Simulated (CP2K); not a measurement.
System: zincblende ZnSe, space group F-43m (No. 216), 2 atoms in the primitive cell. The cell is scaled uniformly. CP2K 2026.2; PBEsol, POTENTIAL_UZH Se GTH-PBE-q6, Zn GTH-PBE-q12; TZVP-MOLOPT-PBE-GTH basis, no spin polarisation, no spin-orbit coupling, 8×8×8 k mesh.

At a = 5.668 Å the lowest conduction levels at the points plotted lie 1.08 eV (Γ), 2.36 eV (L), 2.78 eV (X) and 3.43 eV (K) above the valence top at Γ.

### How does each level move from a = 5.552 Å to a = 5.779 Å?

Γ falls by 0.46 eV, L falls by 0.20 eV, X rises by 0.28 eV and K rises by 0.09 eV. Straight lines against ln V have slopes of −3.9 eV at Γ, −1.6 eV at L, +2.3 eV at X and +0.8 eV at K. The lowest is the one at Γ, over the whole range, so among these points the gap stays direct.

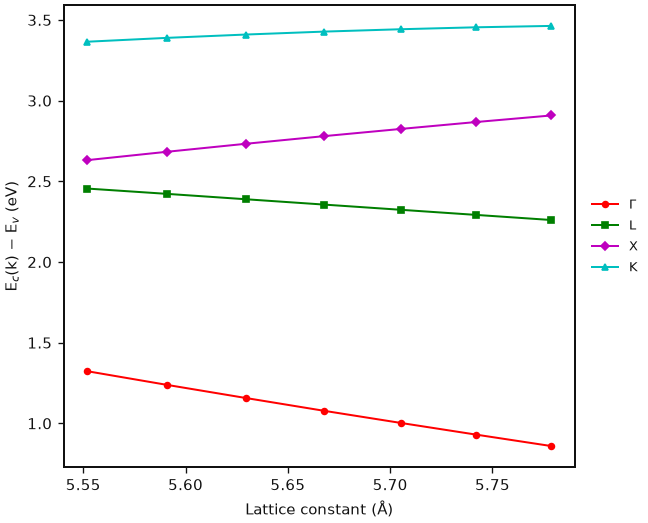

Lowest conduction level at each named k point, counted from the valence-band top at Γ.

```
       cell  Γ (eV)  L (eV)  X (eV)  K (eV)
a = 5.552 Å    1.32    2.46    2.63    3.37
a = 5.591 Å    1.24    2.42    2.68    3.39
a = 5.630 Å    1.16    2.39    2.73    3.41
a = 5.668 Å    1.08    2.36    2.78    3.43
a = 5.705 Å    1.00    2.32    2.83    3.44
a = 5.742 Å    0.93    2.29    2.87    3.46
a = 5.779 Å    0.86    2.26    2.91    3.46
```

The potentials were made for another functional. The basis of atomic orbitals isn't converged, which shifts gaps and empty levels. Spin-orbit coupling is left out, which matters for Se. LDA, GGA and most meta-GGA functionals understate gaps.

Run times: 7 timed runs behind this (PBEsol single point; inputs of 2 atoms) needed 33 to 44 s of wall time each (median 37 s), on 2 threads of Intel Xeon Platinum 8488C (Sapphire Rapids). Launch command: `OMP_NUM_THREADS=2 cp2k.psmp -i znse_eos.inp -o znse_eos.out`. The hosts were shared with other jobs.
